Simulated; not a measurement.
```
CELL_PARAMETERS angstrom
5.06574 0.00000 0.00000
-2.53287 4.38706 0.00000
0.00000 0.00000 5.53290
ATOMIC_POSITIONS crystal
Si 0.50000 0.00000 0.00000
Si 0.50000 0.50000 0.33333
Si 0.00000 0.50000 0.66667
O 0.41570 0.20785 0.16667
O 0.20785 0.41570 0.50000
O 0.79215 0.20785 0.83333
O 0.58430 0.79215 0.16667
O 0.79215 0.58430 0.50000
O 0.20785 0.79215 0.83333
```

Space group P6₂22.

Theory: DFT, PAW plane waves, r2SCAN.

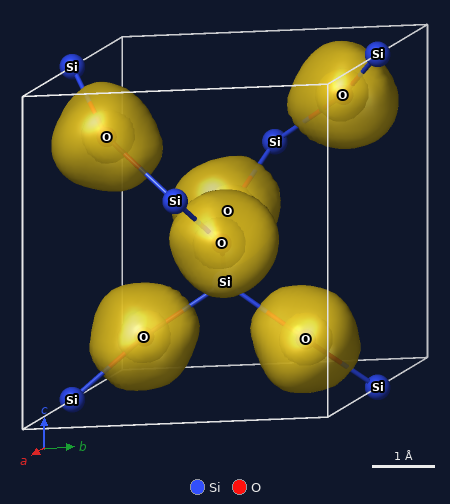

SiO2. Isosurface of the electron localisation function at 0.75 (yellow), seen slightly off an axis. Core shells are left out. Sticks mark near contacts.

Core electrons are frozen (PAW), and the valence fields are smoothed inside the atomic spheres.

### Where are the electrons localised?

The ELF exceeds this value in six regions on O in which the atom's valence shell and bonds are merged, counted in one cell of 9 atoms. Any copies at cell faces, edges or corners count once.

Values along some short contacts:
Si–O (1.61 Å): the ELF peaks at about 0.85 between the atoms, as expected for a polar covalent bond.

### Metal or insulator at this level of theory?

It is gapped, with a Kohn–Sham gap of 6.3 eV on the k-point mesh (the band edges may lie off the mesh, which would make the gap smaller).

Cost: the run behind this (9 atoms in its input) took 89 s of wall time on one thread (processor not recorded). The program was a development build.
